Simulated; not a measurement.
CaCo₂P₂: geometry relaxation (part 1 of 3)

CaCo₂P₂ (I4/mmm, 10 atoms in the cell), computed with DFT, PBE, plane waves, PAW, spin-polarised.

The structure derives from a Materials Project entry. Figures and captions count atoms from 1; the log counts them from 0 in places.

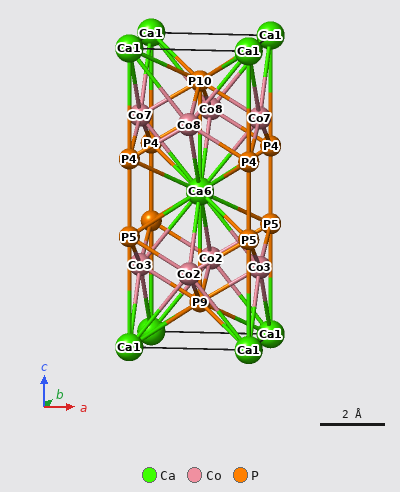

*The input geometry (ball-and-stick view of the cell of the calculation, seen slightly off an axis; atoms are numbered from 1 in the order of the input).*

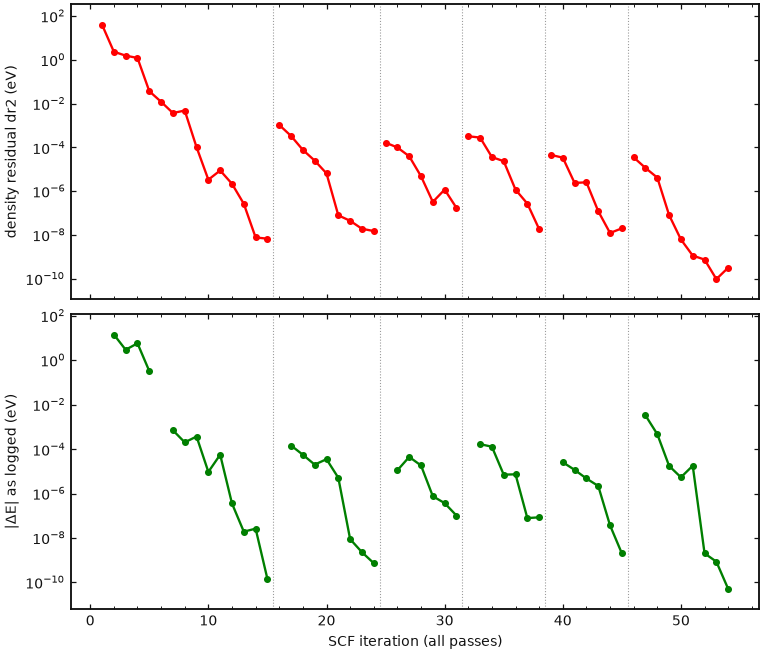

*Convergence of the self-consistent field: density residual dr2 and size of the energy change against the SCF iteration. The dotted lines part the SCF passes of the relaxation: geometry steps, rejected trials and re-solves on a re-selected basis.*

The 6 passes take 7 to 15 iterations each, 54 in all.

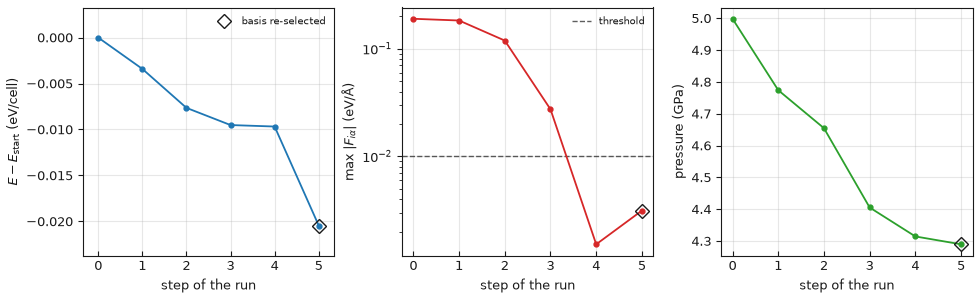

*Progress of the relaxation, step by step (the first geometry is step 0 here and step 1 in the log).*

The energy falls by 9.7 meV per cell of the calculation in 4 geometry steps. Largest force component: 0.19 eV/Å at the start, 0.0031 eV/Å at the end. Pressure: 5.00 GPa at the start and 4.29 GPa at the end. The largest moves relative to the cell, 0.015 Å, are those of P4, P5, P9 and P10. Ca and Co stay in place. Distances before and after: P4–P5 2.460 → 2.420 Å, Co2–P5 2.216 → 2.224 Å, Ca1–Co2 3.035 → 3.029 Å. The space group stays I4/mmm (No. 139). A last SCF at the same geometry on a re-selected plane-wave basis shifts the energy by −10.8 meV per cell of the calculation. (Atoms are counted from 1 in the order of the input.)

The input and output of the run follow.

**Input**
```yaml
crystal:
  lattice:
    - [3.807460217, 0.0, 0.0]
    - [0.0, 3.807460217, 0.0]
    - [0.0, 0.0, 9.4536635148]
  atoms:
    - { symbol: Ca, position: [0.0, 0.0, -4.1667e-06] }
    - { symbol: Co, position: [0.5, 0.0, 0.25], spin: 0.62 }
    - { symbol: Co, position: [0.0, 0.5, 0.25], spin: 0.62 }
    - { symbol: P, position: [0.0, 0.0, 0.6301033175] }
    - { symbol: P, position: [0.0, 0.0, 0.3698973761] }
    - { symbol: Ca, position: [0.5, 0.5, 0.5000041667] }
    - { symbol: Co, position: [1.0, 0.5, 0.75], spin: -0.62 }
    - { symbol: Co, position: [0.5, 1.0, 0.75], spin: -0.62 }
    - { symbol: P, position: [0.5, 0.5, 1.1301026239] }
    - { symbol: P, position: [0.5, 0.5, 0.8698966825] }
basis:
  ecutwfc: 300
  ecutrho_ratio: 4
kpoints:
  mp_grid: { grid: [4, 4, 2] }
hamiltonian:
  xc: pbe
scf:
  occupations: { method: gaussian, width: 0.05 }
output:
  forces: true
  stress: true
  eigenvalues: true
  populations: true
magnetization:
  spin_polarized: true
relax:
  f_tol: 0.01
  max_steps: 40
  cell: { stress_tol: 0.1, fix: [volume] }
```

Launched with:
```bash
dft run input.yaml --threads 2 --pin off --max-ram 5120MiB --backend cpu --events-out ev --progress --plain --runs-dir out
```

**What the program printed**
```
Warning: basis.ecutwfc = 300 eV is below the records' recommended 420 eV, and the density's cutoff is lower with it unless basis.ecutrho_ratio is high enough to keep the records' density cutoff: compare with a run at a higher cutoff
Warning: basis.ecutrho_ratio = 4 (ecutrho = 1200 eV) is below the records' recommended 1680 eV
Engine: dft, x86_64-unknown-linux-gnu
Pseudopotentials: kind: paw
Pseudopotential: Ca, paw, valence charge 10, recommended cutoff 420 eV (normal), Ca.paw
Pseudopotential: Co, paw, valence charge 17, recommended cutoff 420 eV (normal), Co.paw
Pseudopotential: P, paw, valence charge 5, recommended cutoff 420 eV (normal), P.paw
Functional definition: PBE
  parameter kappa = 0.804
  parameter beta = 0.06672455060314922
  exchange = pbe_x(kappa = kappa, mu = beta*pi^2/3)
  correlation = pbe_c(beta = beta)
Crystal: 10 atoms, lattice volume = 137.047 Å³
Basis set: ecut = 300 eV, 1611 PW (Γ), exchange–correlation on 48×48×108 points (8 copies of the dense FFT grid, shifted against one another)
Bands: 67, of which v1, the nominal top of the filled ones, is band 54 counted from 1 (53 counted from 0)
Symmetry: 16 space group operations
Space group: P4/nmm (ITA 129), of the structure as read, at distance tolerance 5.2e-5 Å
k-points: 12 of 32
Non-local potential: Ca, projectors of the file, l = 0: 3, l = 1: 2, l = 2: 2
Non-local potential: Co, projectors of the file, l = 0: 3, l = 1: 2, l = 2: 3, l = 3: 1
Non-local potential: P, projectors of the file, l = 0: 2, l = 1: 2, l = 2: 2
PAW form: soft (Blöchl's): semilocal exchange-correlation on the pseudo side does not see the compensation charge
PAW one-centre angular grid: Ca, 110 points (default); XC on 64 Gauss nodes
PAW one-centre angular grid: Co, 590 points (default); XC on 64 Gauss nodes
PAW one-centre angular grid: P, 110 points (default); XC on 64 Gauss nodes
Initial density: superposition of atomic densities (chi_scale 0.1, normalization cell, long waves kept (reshape's long-wave potential 0.00 eV rms))
Starting moments: Σ|m| = 2.48 μB on 4 of 10 sites
Initial wavefunctions: pseudopotential atomic-orbital guess
Functional: x = pbe(κ = 0.804, μ = 0.2195149727645171), c = pbe(β = 0.06672455060314922)
WARN: the translation (0.5, 0.5, 0.5) carries every atom to within crystal.symmetry.tolerance of an atom of its element with the starting moment reversed, but both spin channels are solved: site 0 translated lies 8.33e-6 (fractional; 7.88e-5 Å) from site 5 (counted from 0 in this solve's list of atoms, which can differ from the deck's where the deck declares a space group, asks for a supercell or sets defects), and one channel is solved only where every such distance is under 5.68e-14 (fractional). A two-channel solve makes about twice the Hamiltonian applications of a one-channel solve. Where the deck types every atom, coordinates typed digit for digit as the partner's plus the translation, between 0 and 1 (0.2553 and 0.7553), lie under that distance; relaxed ones, or ones converted from Cartesian, may not. crystal.symmetry.spin_inversion_symmetry: false solves both channels without this notice (see the input reference for what else it changes)
SCF iter   1: F=—  HF=-27172.394923 eV  |F-HF|=—  |Δ(HF+E_count)|=         —  Δρ=1.00e-1 (↑1.00e-1 ↓1.00e-1)  dr2=4.06e1  dr2_m=1.77e-1  M=-0.001 μB ∫|m|=1.922 μB  β_m=0.30  ethr=3.10e-3  ⟨swp⟩=8.8  Hψ=7319  notcnv=0  defer=7
Mixer restart at iter 1: flushing history
preconditioner: auto → Resta (q_TF=auto, 2.622 Å⁻¹)  ε∞=8.5  [insulator: Δε(μ)=0.056 eV  Ē_g=9.834 eV  σ=0.050 eV  W_gap=0.54  n_scr=46 (ndim 8)  ℏωp=26.9 eV  f_vac=0.000  D(μ)=7.70/eV (n_scr^D=72)  ε∞_Penn≈8.5]
spin=Collinear: Resta preconditioning applied to the charge; magnetization (m = ρ↑ − ρ↓) channel mixes plain (no charge-response kernel on spin).
SCF iter   2: F=—  HF=-27158.022131 eV  |F-HF|=—  |Δ(HF+E_count)|=    1.44e1  Δρ=2.77e-2 (↑2.77e-2 ↓2.77e-2)  dr2=2.37e0  dr2_m=1.14e-1  M=-0.001 μB ∫|m|=2.347 μB  β_m=0.28  ethr=3.10e-3  ⟨swp⟩=3.3  Hψ=3726  notcnv=0  defer=162
preconditioner: auto → Kerker (q_TF=auto, 2.622 Å⁻¹)  [metal: Δε(μ)=0.009 eV  Ē_g=9.699 eV  σ=0.050 eV  W_gap=0.10  n_scr=46 (ndim 8)  ℏωp=26.9 eV  f_vac=0.000  D(μ)=12.51/eV (n_scr^D=168)]
spin=Collinear: Kerker preconditioning applied to the charge; magnetization (m = ρ↑ − ρ↓) channel mixes plain (no charge-response kernel on spin).
SCF iter   3: F=—  HF=-27160.985190 eV  |F-HF|=—  |Δ(HF+E_count)|=    2.96e0  Δρ=2.12e-2 (↑2.12e-2 ↓2.12e-2)  dr2=1.57e0  dr2_m=7.97e-2  M=-0.001 μB ∫|m|=2.377 μB  β_m=0.60  ethr=2.20e-3  ⟨swp⟩=2.0  Hψ=2034  notcnv=0  defer=162
SCF iter   4: F=—  HF=-27166.769329 eV  |F-HF|=—  |Δ(HF+E_count)|=    5.78e0  Δρ=1.40e-2 (↑1.39e-2 ↓1.40e-2)  dr2=1.23e0  dr2_m=6.38e-3  M=0.000 μB ∫|m|=2.502 μB  β_m=0.74  ethr=1.45e-3  ⟨swp⟩=2.5  Hψ=2420  notcnv=0  defer=162
SCF iter   5: F=—  HF=-27167.094525 eV  |F-HF|=—  |Δ(HF+E_count)|=   3.25e-1  Δρ=1.84e-3 (↑1.84e-3 ↓1.83e-3)  dr2=3.73e-2  dr2_m=2.97e-4  M=0.001 μB ∫|m|=2.477 μB  β_m=0.79  ethr=1.14e-3  ⟨swp⟩=2.3  Hψ=2508  notcnv=0  defer=160
SCF iter   6: F=—  HF=-27167.087298 eV  |F-HF|=—  |Δ(HF+E_count)|=         —  Δρ=1.18e-3 (↑1.05e-3 ↓1.18e-3)  dr2=1.22e-2  dr2_m=1.82e-4  M=-0.001 μB ∫|m|=2.477 μB  β_m=0.79  ethr=3.45e-5  ⟨swp⟩=2.0  Hψ=2344  notcnv=0  defer=160
SCF iter   7: F=—  HF=-27167.088002 eV  |F-HF|=—  |Δ(HF+E_count)|=   7.04e-4  Δρ=7.92e-4 (↑7.92e-4 ↓6.32e-4)  dr2=3.75e-3  dr2_m=3.36e-5  M=0.002 μB ∫|m|=2.477 μB  β_m=0.90  ethr=1.13e-5  ⟨swp⟩=2.0  Hψ=1858  notcnv=0  defer=160
SCF iter   8: F=—  HF=-27167.088203 eV  |F-HF|=—  |Δ(HF+E_count)|=   2.01e-4  Δρ=1.20e-3 (↑1.04e-3 ↓1.20e-3)  dr2=4.87e-3  dr2_m=2.97e-5  M=-0.006 μB ∫|m|=2.476 μB  β_m=0.63  ethr=3.47e-6  ⟨swp⟩=2.0  Hψ=2170  notcnv=0  defer=160
SCF iter   9: F=—  HF=-27167.087835 eV  |F-HF|=—  |Δ(HF+E_count)|=   3.68e-4  Δρ=1.53e-4 (↑1.46e-4 ↓1.53e-4)  dr2=1.03e-4  dr2_m=9.73e-8  M=-0.001 μB ∫|m|=2.476 μB  β_m=0.82  ethr=3.47e-6  ⟨swp⟩=2.0  Hψ=2057  notcnv=0  defer=160
SCF iter  10: F=—  HF=-27167.087825 eV  |F-HF|=—  |Δ(HF+E_count)|=   9.42e-6  Δρ=3.26e-5 (↑3.26e-5 ↓2.38e-5)  dr2=3.37e-6  dr2_m=6.12e-8  M=-0.000 μB ∫|m|=2.475 μB  β_m=0.91  ethr=9.57e-8  ⟨swp⟩=2.0  Hψ=2044  notcnv=0  defer=160
SCF iter  11: F=—  HF=-27167.087881 eV  |F-HF|=—  |Δ(HF+E_count)|=   5.59e-5  Δρ=4.02e-5 (↑4.02e-5 ↓3.83e-5)  dr2=8.90e-6  dr2_m=6.89e-8  M=0.000 μB ∫|m|=2.475 μB  β_m=0.91  ethr=3.12e-9  ⟨swp⟩=2.0  Hψ=2751  notcnv=0  defer=160
SCF iter  12: F=—  HF=-27167.087881 eV  |F-HF|=—  |Δ(HF+E_count)|=   3.56e-7  Δρ=1.92e-5 (↑1.92e-5 ↓1.57e-5)  dr2=2.19e-6  dr2_m=4.71e-9  M=0.000 μB ∫|m|=2.475 μB  β_m=0.79  ethr=3.12e-9  ⟨swp⟩=2.0  Hψ=2058  notcnv=0  defer=160
SCF iter  13: F=—  HF=-27167.087881 eV  |F-HF|=—  |Δ(HF+E_count)|=   1.92e-8  Δρ=8.68e-6 (↑8.68e-6 ↓7.46e-6)  dr2=2.67e-7  dr2_m=6.56e-10  M=-0.000 μB ∫|m|=2.475 μB  β_m=0.80  ethr=2.03e-9  ⟨swp⟩=2.0  Hψ=1989  notcnv=0  defer=160
SCF iter  14: F=—  HF=-27167.087881 eV  |F-HF|=—  |Δ(HF+E_count)|=   2.62e-8  Δρ=1.61e-6 (↑1.61e-6 ↓1.18e-6)  dr2=7.76e-9  dr2_m=8.42e-10  M=-0.000 μB ∫|m|=2.475 μB  β_m=0.90  ethr=2.48e-10  ⟨swp⟩=2.0  Hψ=2031  notcnv=0  defer=160
SCF iter  15: F=-27167.087881 eV  HF=-27167.087881 eV  |F-HF|=6.04e-9  |Δ(HF+E_count)|=  1.42e-10  Δρ=1.18e-6 (↑1.05e-6 ↓1.18e-6)  dr2=6.80e-9  dr2_m=9.73e-12  M=-0.000 μB ∫|m|=2.475 μB  ethr=7.18e-12  ⟨swp⟩=9.3  Hψ=6589  notcnv=0
SCF 1 converged in 15 iterations: F = -27167.087881 eV  dr2 = 6.80e-9
  greatest PAW one-centre occupation: 1.002 electrons in one spin orbital (limit 2), on the Co atom at site 7 (counted from 0), in its partial waves of l = 1
relax step   1: F+E_penalty+E_count = -27167.08788141 eV  Δ(F+E_penalty+E_count) = +0.000e0 eV  max|allowed force component| = 1.898e-1 eV/Å  Δτ_max = 0.0000 Å  P = +4.998 GPa  Ω = 137.047 Å³  fix = [volume]  reactions: volume +4.998 GPa  (15 SCF iters, dr2 threshold 1.00e-7 eV, accepted)
Basis set: ecut = 300 eV, 1619 PW (Γ), exchange–correlation on 48×48×108 points (8 copies of the dense FFT grid, shifted against one another)
Initial density: handed on by an earlier stage of this run
Starting moments: Σ|m| = 2.48 μB on 4 of 10 sites; this step starts from the density that it was given
Initial wavefunctions: those handed on with the density
iter 1 solved again at ethr=9.75e-7 eV; its pass at ethr=3.10e-3 eV (dr2=1.05e-3 eV) is discarded
SCF iter   1: F=—  HF=-27167.091318 eV  |F-HF|=—  |Δ(HF+E_count)|=         —  Δρ=6.45e-4 (↑6.45e-4 ↓6.38e-4)  dr2=1.07e-3  dr2_m=2.59e-4  M=0.000 μB ∫|m|=2.490 μB  β_m=0.65  ethr=9.75e-7  ⟨swp⟩=2.7  Hψ=7657  notcnv=0
preconditioner: auto → Resta (q_TF=auto, 2.622 Å⁻¹)  ε∞=8.5  [insulator: Δε(μ)=0.108 eV  Ē_g=9.841 eV  σ=0.050 eV  W_gap=0.59  n_scr=46 (ndim 8)  ℏωp=26.9 eV  f_vac=0.000  D(μ)=4.42/eV (n_scr^D=30)  ε∞_Penn≈8.5]
spin=Collinear: Resta preconditioning applied to the charge; magnetization (m = ρ↑ − ρ↓) channel mixes plain (no charge-response kernel on spin).
SCF iter   2: F=—  HF=-27167.091173 eV  |F-HF|=—  |Δ(HF+E_count)|=   1.45e-4  Δρ=3.84e-4 (↑3.84e-4 ↓3.84e-4)  dr2=3.36e-4  dr2_m=2.49e-5  M=0.000 μB ∫|m|=2.489 μB  β_m=0.47  ethr=9.75e-7  ⟨swp⟩=2.0  Hψ=2194  notcnv=0
SCF iter   3: F=—  HF=-27167.091228 eV  |F-HF|=—  |Δ(HF+E_count)|=   5.56e-5  Δρ=1.70e-4 (↑1.70e-4 ↓1.70e-4)  dr2=7.74e-5  dr2_m=1.92e-5  M=0.000 μB ∫|m|=2.490 μB  β_m=0.58  ethr=3.11e-7  ⟨swp⟩=2.0  Hψ=2506  notcnv=0
SCF iter   4: F=—  HF=-27167.091248 eV  |F-HF|=—  |Δ(HF+E_count)|=   2.00e-5  Δρ=1.00e-4 (↑9.97e-5 ↓1.00e-4)  dr2=2.51e-5  dr2_m=4.30e-6  M=0.000 μB ∫|m|=2.491 μB  β_m=0.79  ethr=7.16e-8  ⟨swp⟩=1.7  Hψ=1645  notcnv=0
SCF iter   5: F=—  HF=-27167.091283 eV  |F-HF|=—  |Δ(HF+E_count)|=   3.51e-5  Δρ=4.60e-5 (↑4.60e-5 ↓4.57e-5)  dr2=6.55e-6  dr2_m=8.03e-7  M=0.000 μB ∫|m|=2.492 μB  β_m=0.89  ethr=2.32e-8  ⟨swp⟩=2.0  Hψ=2181  notcnv=0
SCF iter   6: F=—  HF=-27167.091288 eV  |F-HF|=—  |Δ(HF+E_count)|=   5.12e-6  Δρ=7.58e-6 (↑7.58e-6 ↓6.90e-6)  dr2=7.93e-8  dr2_m=3.93e-8  M=0.000 μB ∫|m|=2.493 μB  β_m=0.95  ethr=6.07e-9  ⟨swp⟩=2.6  Hψ=3127  notcnv=0
iter 7 did not close the SCF: its close was put off until two iterations running show no level that it waits for move by more than its bar (scf_convergence_deferred on its scf_iter line)
SCF iter   7: F=-27167.091288 eV  HF=-27167.091288 eV  |F-HF|=3.94e-8  |Δ(HF+E_count)|=   8.85e-9  Δρ=3.52e-6 (↑2.58e-6 ↓3.52e-6)  dr2=4.47e-8  dr2_m=7.48e-10  M=0.000 μB ∫|m|=2.493 μB  β_m=0.95  ethr=7.34e-11  ⟨swp⟩=4.4  Hψ=5221  notcnv=0
iter 8 did not close the SCF: its close was put off until two iterations running show no level that it waits for move by more than its bar (scf_convergence_deferred on its scf_iter line)
SCF iter   8: F=-27167.091288 eV  HF=-27167.091288 eV  |F-HF|=1.76e-8  |Δ(HF+E_count)|=   2.28e-9  Δρ=1.92e-6 (↑1.92e-6 ↓1.74e-6)  dr2=1.93e-8  dr2_m=4.15e-11  M=0.000 μB ∫|m|=2.493 μB  β_m=0.98  ethr=4.14e-11  ⟨swp⟩=1.0  Hψ=3312  notcnv=0
SCF iter   9: F=-27167.091288 eV  HF=-27167.091288 eV  |F-HF|=1.42e-8  |Δ(HF+E_count)|=  7.31e-10  Δρ=1.63e-6 (↑1.63e-6 ↓1.63e-6)  dr2=1.52e-8  dr2_m=4.82e-11  M=0.000 μB ∫|m|=2.493 μB  ethr=1.78e-11  ⟨swp⟩=1.0  Hψ=3350  notcnv=0
SCF 2 converged in 9 iterations: F = -27167.091288 eV  dr2 = 1.52e-8
[... from here on the iterations of each SCF are left out, up to the last one ...]
relax step   2: F+E_penalty+E_count = -27167.09128830 eV  Δ(F+E_penalty+E_count) = -3.407e-3 eV  max|allowed force component| = 1.829e-1 eV/Å  Δτ_max = 0.0019 Å  P = +4.774 GPa  Ω = 137.047 Å³  energy of the carried Pulay correction = -3.524e-15 eV  fix = [volume]  reactions: volume +4.774 GPa  (9 SCF iters, dr2 threshold 1.00e-6 eV, accepted)
the translation (0.5, 0.5, 0.5) carries every atom to within crystal.symmetry.tolerance of an atom of its element with the starting moment reversed, but both spin channels are solved: site 0 translated lies 4.23e-6 (fractional; 3.98e-5 Å) from site 5 (counted from 0 in this solve's list of atoms, which can differ from the deck's where the deck declares a space group, asks for a supercell or sets defects), and one channel is solved only where every such distance is under 5.68e-14 (fractional). A two-channel solve makes about twice the Hamiltonian applications of a one-channel solve. Where the deck types every atom, coordinates typed digit for digit as the partner's plus the translation, between 0 and 1 (0.2553 and 0.7553), lie under that distance; relaxed ones, or ones converted from Cartesian, may not. crystal.symmetry.spin_inversion_symmetry: false solves both channels without this notice (see the input reference for what else it changes)
preconditioner: auto → Resta (q_TF=auto, 2.622 Å⁻¹)  ε∞=8.5  [insulator: Δε(μ)=0.085 eV  Ē_g=9.835 eV  σ=0.050 eV  W_gap=0.53  n_scr=46 (ndim 8)  ℏωp=26.9 eV  f_vac=0.000  D(μ)=4.18/eV (n_scr^D=30)  ε∞_Penn≈8.5]
spin=Collinear: Resta preconditioning applied to the charge; magnetization (m = ρ↑ − ρ↓) channel mixes plain (no charge-response kernel on spin).
SCF 3 converged in 7 iterations: F = -27167.095527 eV  dr2 = 1.74e-7
relax step   3: F+E_penalty+E_count = -27167.09552731 eV  Δ(F+E_penalty+E_count) = -4.239e-3 eV  max|allowed force component| = 1.191e-1 eV/Å  Δτ_max = 0.0043 Å  P = +4.655 GPa  Ω = 137.047 Å³  fix = [volume]  reactions: volume +4.655 GPa  (7 SCF iters, dr2 threshold 1.00e-6 eV, accepted)
the translation (0.5, 0.5, 0.5) carries every atom to within crystal.symmetry.tolerance of an atom of its element with the starting moment reversed, but both spin channels are solved: site 0 translated lies 8.55e-6 (fractional; 8.06e-5 Å) from site 5 (counted from 0 in this solve's list of atoms, which can differ from the deck's where the deck declares a space group, asks for a supercell or sets defects), and one channel is solved only where every such distance is under 5.68e-14 (fractional). A two-channel solve makes about twice the Hamiltonian applications of a one-channel solve. Where the deck types every atom, coordinates typed digit for digit as the partner's plus the translation, between 0 and 1 (0.2553 and 0.7553), lie under that distance; relaxed ones, or ones converted from Cartesian, may not. crystal.symmetry.spin_inversion_symmetry: false solves both channels without this notice (see the input reference for what else it changes)
preconditioner: auto → Kerker (q_TF=auto, 2.230 Å⁻¹)  [metal: Δε(μ)=0.060 eV  Ē_g=9.831 eV  σ=0.050 eV  W_gap=0.47  n_scr=26 (ndim 8)  ℏωp=26.9 eV  f_vac=0.000  D(μ)=4.89/eV (n_scr^D=38)]
spin=Collinear: Kerker preconditioning applied to the charge; magnetization (m = ρ↑ − ρ↓) channel mixes plain (no charge-response kernel on spin).
SCF 4 converged in 7 iterations: F = -27167.097398 eV  dr2 = 1.86e-8
```

Cost: the run behind this (10 atoms in its input) took 31 s (wall time) on 2 threads of AMD EPYC 7R43 (Zen 3), with a peak memory of 0.54 GiB. The host was shared, and the program was a development build.
